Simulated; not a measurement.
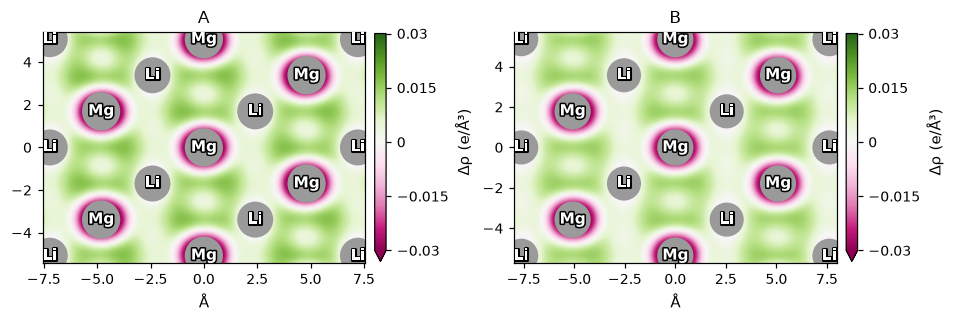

LiMg: deformation density on the (110) plane of the conventional cell at two volumes, with the same fractional coordinates and one colour scale. Grey discs cover the cores.

Space group R-3m. The cell comes from a database of computed structures, not from a measurement.

Method: DFT PBEsol, scalar-relativistic, plane waves, PAW.

How do the two volumes compare, and how does the bonding charge respond?

B is the larger cell: A has 85 % of the volume of B. From B to A, Li–Mg goes from 3.10 to 2.94 Å, and Δρ at its midpoint stays at about zero. The pressure is −0.2 GPa in B and 5.3 GPa in A. The rearranged charge is 0.08 e an atom in B and 0.08 e in A.

Run times: 24 s (base cell) and 30 s (scaled cell), on 1 thread of Intel(R) Xeon(R) Platinum 8259CL CPU @ 2.50GHz (Skylake/Cascade Lake) (shared host).
